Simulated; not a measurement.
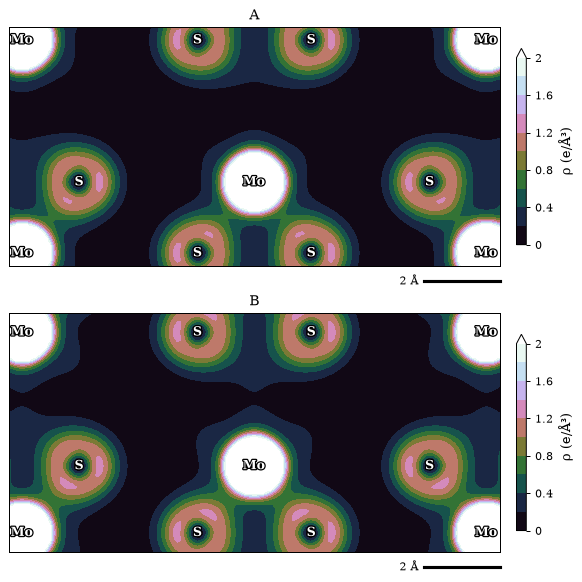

MoS2. The valence pseudo-density of two cells that differ in size and shape, on the (110) plane of each (indices in the axes of the calculation cell), at one length scale and on one colour scale; one has 16.7 and the other 18.8 Å³ an atom.

Computed with an electronic-structure code, DFT, LDA, PAW with the program's default frozen-core files, scalar-relativistic.

**Which panel shows the smaller cell, and what does the compression change?**

Panel B is the smaller cell, by 11 % in volume. From the larger cell to the smaller, the shortest Mo–S contact goes from 2.41 to 2.32 Å, and the density at its midpoint from 0.6 to 0.7 e/Å³; the pressure goes from −7 to 12 GPa.

Run times: of two timed runs behind this, the shorter needed 3.6 s of wall time and the longer 4 s, on 2 threads of Intel Xeon Platinum 8488C (Sapphire Rapids). Shared hosts; development build.
